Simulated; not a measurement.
System: rocksalt NaI, space group Fm-3m, 2 atoms in the primitive cell. The cell is scaled uniformly. Method: PBE, all-electron LAPW, no spin polarisation, no spin-orbit coupling, 7×7×7 k mesh, Fermi-Dirac smearing of 0.01 eV.

At a = 6.473 Å the lowest conduction level lies 3.64 eV (Γ) above the valence top at Γ.

Q: How does this level move from a = 6.342 Å to a = 6.600 Å?

A: Γ falls by 0.32 eV. A straight line against ln V has a slope of −2.7 eV at Γ.

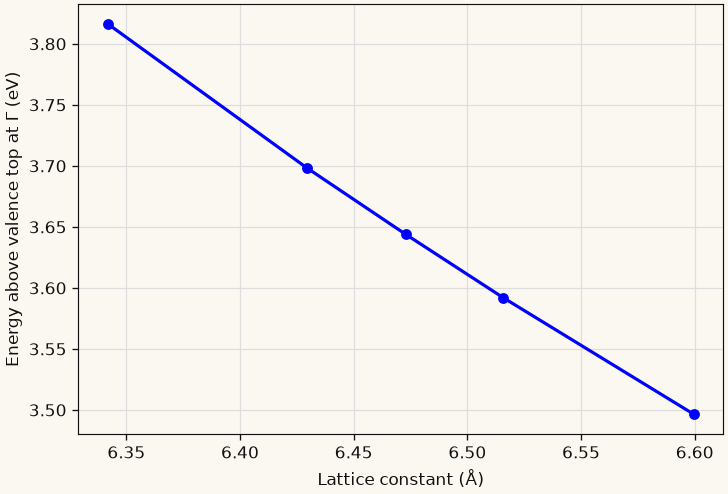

Lowest conduction level at Γ, counted from the valence-band top at Γ.

| cell | Γ (eV) | pressure (GPa) |
| --- | --- | --- |
| a = 6.342 Å | 3.82 | 1.6 |
| a = 6.429 Å | 3.70 | 0.8 |
| a = 6.473 Å | 3.64 | 0.4 |
| a = 6.516 Å | 3.59 | 0.1 |
| a = 6.600 Å | 3.50 | −0.4 |

Spin-orbit coupling is left out, which matters for I. LDA, GGA and most meta-GGA functionals understate gaps. A mesh with an odd division misses points of the zone boundary, where a smaller gap can lie.

Time and hardware: 5 timed runs behind this (inputs of 2 atoms) needed 1.8 to 3.2 s of wall time each (median 1.9 s), on one thread (processor not recorded). The program was a development build.
